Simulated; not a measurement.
**Energy of TaSi2 along a shift of atoms along one path**

System: TaSi2 (C2, 9 atoms in the cell).
Method: DFT PBEsol, scalar-relativistic, plane waves, PAW, no spin polarisation.

The 5 runs differ only in the geometry, by a shift of atoms along one path in a fixed cell. The shift s is measured from run 3: Si4 moves along the Cartesian direction (0.00, 1.00, 0.00). The structure derives from an entry of the Crystallography Open Database.

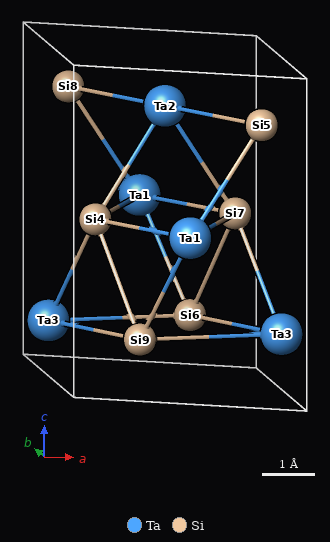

Figure 1. The structure of run 3 (ball-and-stick view of the cell of the calculation, seen slightly off an axis; atoms are numbered from 1 in the order of the input). An atom can appear more than once, as a periodic image.

### Input of run 3
```yaml
crystal:
  lattice:
    - [4.7608595394, 0.0, 0.0]
    - [-2.3804297697, 4.123025305, 0.0]
    - [0.0, 0.0, 6.5557841079]
  atoms:
    - { symbol: Ta, position: [0.5, 0.0, 0.5] }
    - { symbol: Ta, position: [0.5, 0.5, 0.8333333333] }
    - { symbol: Ta, position: [0.0, 0.5, 0.1666666667] }
    - { symbol: Si, position: [0.1641183494, 0.3282366989, 0.5] }
    - { symbol: Si, position: [0.8407324576, 0.1592675424, 0.8333333333] }
    - { symbol: Si, position: [0.6814649151, 0.8407324576, 0.1666666667] }
    - { symbol: Si, position: [0.8407324576, 0.6814649151, 0.5] }
    - { symbol: Si, position: [0.1592675424, 0.8407324576, 0.8333333333] }
    - { symbol: Si, position: [0.3185350849, 0.1592675424, 0.1666666667] }
basis:
  ecutwfc: 420
kpoints:
  mp_grid: { grid: [12, 12, 6] }
hamiltonian:
  xc: pbesol
scf:
  occupations: { method: gaussian, width: 0.15 }
output:
  forces: true
  stress: true
  eigenvalues: true
```

Command:
```bash
dft run input.yaml --threads 2 --pin off --max-ram 5120MiB --backend cpu --events-out ev --progress --plain --runs-dir out
```

Lattice vectors (Å) and fractional positions of run 3:
```
   4.760860    0.000000    0.000000
  -2.380430    4.123025    0.000000
   0.000000    0.000000    6.555784
Ta  0.500000  0.000000  0.500000
Ta  0.500000  0.500000  0.833333
Ta -0.000000  0.500000  0.166667
Si  0.164118  0.328237  0.500000
Si  0.840732  0.159268  0.833333
Si  0.681465  0.840732  0.166667
Si  0.840732  0.681465  0.500000
Si  0.159268  0.840732  0.833333
Si  0.318535  0.159268  0.166667
```

Run 2 differs from it as follows:
```diff
-    - { symbol: Si, position: [0.1641183494, 0.3282366989, 0.5] }
+    - { symbol: Si, position: [0.1568421389, 0.3136842779, 0.5] }
```

### Results, with one run withheld

```tsv
run	shift s of Si4 (Å)	free energy per atom, from the lowest run given (meV)	pressure (GPa)	force along the path (eV/Å)
1	−0.1400	4.06	0.15	0.858
2	−0.0600	?	?	?
3	0.0000	0.00	0.05	−0.320
4	0.0400	2.15	0.12	−0.647
5	0.0600	3.77	0.17	−0.812
```

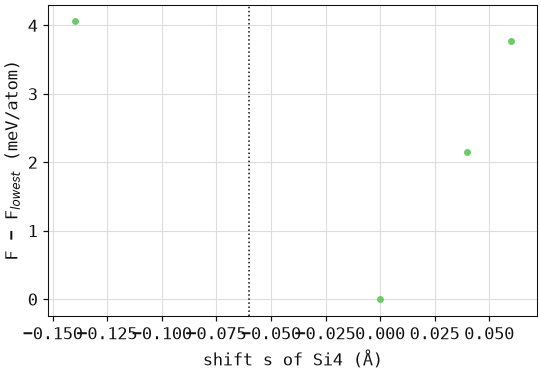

Figure 2. Free energy per atom of the runs given; the dotted line marks run 2.

Fit the runs given and predict run 2.

A quadratic polynomial in the coordinate, fitted to the 4 runs given, misses them by under 0.01 meV per atom. With x = s + 0.0100, it reads F = −0.30588 + 26.108 x + 459.16 x² (meV per atom). At run 2 it gives −0.46 meV per atom, and the run itself gives −0.49. The slope of the fit gives a force −dF/ds of 0.178 eV/Å along the path (summed over the atoms that move), and the printed forces give 0.174 eV/Å. The fit has its minimum at s = −0.0384 Å.

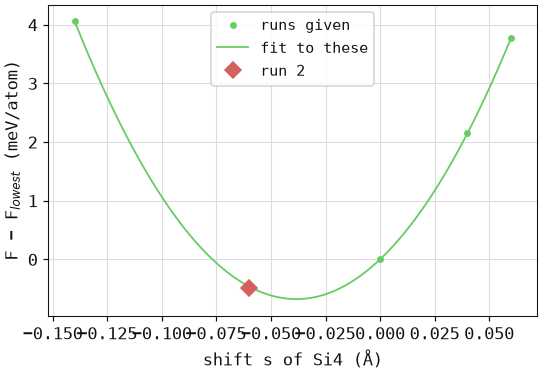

Figure 3. The fit and the withheld run.

### Output, shortened to warnings, some set-up lines, iterations and results (run 2)
```
Basis set: ecut = 420 eV, 2523 PW (Γ), exchange–correlation on 64×64×90 points (8 copies of the dense FFT grid, shifted against one another)
Symmetry: 2 space group operations
k-points: 242 of 864 (time reversal used)
Initial density: superposition of atomic densities (neutral atoms: chi_scale 0, normalization atom), corrected by the library's trained network
[...]
SCF iter   1: F=—  HF=-33153.721301 eV  |F-HF|=—  |Δ(HF+E_count)|=         —  Δρ=5.31e-3  dr2=4.66e-2  ethr=1.77e-3  ⟨swp⟩=6.9  Hψ=45808  notcnv=0
SCF iter   2: F=—  HF=-33153.714236 eV  |F-HF|=—  |Δ(HF+E_count)|=   7.06e-3  Δρ=2.64e-3  dr2=7.06e-3  ethr=7.40e-5  ⟨swp⟩=2.1  Hψ=12985  notcnv=0  defer=1
SCF iter   3: F=—  HF=-33153.713531 eV  |F-HF|=—  |Δ(HF+E_count)|=   7.05e-4  Δρ=6.90e-4  dr2=4.27e-4  ethr=1.12e-5  ⟨swp⟩=2.0  Hψ=11673  notcnv=0  defer=1
SCF iter   4: F=—  HF=-33153.713499 eV  |F-HF|=—  |Δ(HF+E_count)|=   3.22e-5  Δρ=8.71e-5  dr2=9.93e-6  ethr=6.78e-7  ⟨swp⟩=2.0  Hψ=13141  notcnv=0  defer=1
SCF iter   5: F=—  HF=-33153.713425 eV  |F-HF|=—  |Δ(HF+E_count)|=   7.31e-5  Δρ=1.19e-5  dr2=2.88e-7  ethr=1.58e-8  ⟨swp⟩=2.0  Hψ=14062  notcnv=0  defer=1
SCF iter   6: F=-33153.713425 eV  HF=-33153.713425 eV  |F-HF|=4.78e-8  |Δ(HF+E_count)|=   4.17e-8  Δρ=4.13e-6  dr2=5.45e-8  ethr=1.59e-10  ⟨swp⟩=9.8  Hψ=42696  notcnv=0
SCF 1 converged in 6 iterations: F = -33153.713425 eV  dr2 = 5.45e-8
SCF converged after 6 iterations
Free energy (F): -33153.713425 eV
Harris-Foulkes:  -33153.713425 eV  (|F-HF|=4.78e-8)
Internal energy: -33153.673973 eV  (E = F + TS)
E sigma→0 (E₀):  -33153.693699 eV
Entropy (-TS):   -0.039452 eV (-4.384 meV/atom)
Fermi energy:    15.286659 eV
--- Per-component energies (eV) ---
  E_band       = -249.001143
  E_kinetic    = 1365.338167
  E_local      = -2326.511955  (includes V_loc(G=0)·N_el)
  E_nonlocal   = 205.468113
  E_hartree    = 890.231458
  E_xc         = -992.783997
  E_vxc        = -910.434264  (∫ρ·V_xc dr)
  E_paw        = -27812.670169  (= ΣΔE_a)
  E_vpaw       = -363.319607  (= ΣTr[D̂ρ^β])
  E_aug_tail   = 0.000462  (compensation charges beyond the density's cutoff)
  E_ewald      = -4483.576355
  E_core_change = 0.830303  (= ΣΔE_core)
  E_smearing   = -0.039452  (= −TS)
  E_closure    = 0.000000  (closes the sum)
  Σ components = -33153.713425   (vs F -33153.713425, Δ=0.00e0)
--- Forces (eV/Å), atoms counted from 1 ---
  atom   1  Ta     0.00000000    -0.06324043     0.00000000
  atom   2  Ta    -0.01083701    -0.01510272    -0.02493370
  atom   3  Ta     0.01083701    -0.01510272     0.02493370
  atom   4  Si     0.00000000     0.17360986     0.00000000
  atom   5  Si    -0.01921183     0.01028770     0.01718284
  atom   6  Si    -0.01640359    -0.01860335    -0.00468502
  atom   7  Si     0.00000000    -0.06353400     0.00000000
  atom   8  Si     0.01640359    -0.01860335     0.00468502
  atom   9  Si     0.01921183     0.01028770    -0.01718284
  max |Σ_I F_I| component: 1.32e-6 eV/Å
--- Stress (GPa, compression-positive) ---
        0.016731       0.000000      -0.069941
        0.000000       0.073945       0.000000
       -0.069941       0.000000      -0.003798
  P = ⅓ Tr σ = 0.0290 GPa (0.290 kbar)
```

Notes: Spin–orbit coupling is left out, which matters for Ta.

Run times: 5 timed runs behind this (PBEsol single point; inputs of 9 atoms) needed 52 to 56 s of wall time each (median 52 s), on 2 threads of Arm Neoverse V2. The hosts were shared with other jobs. The program was a development build.
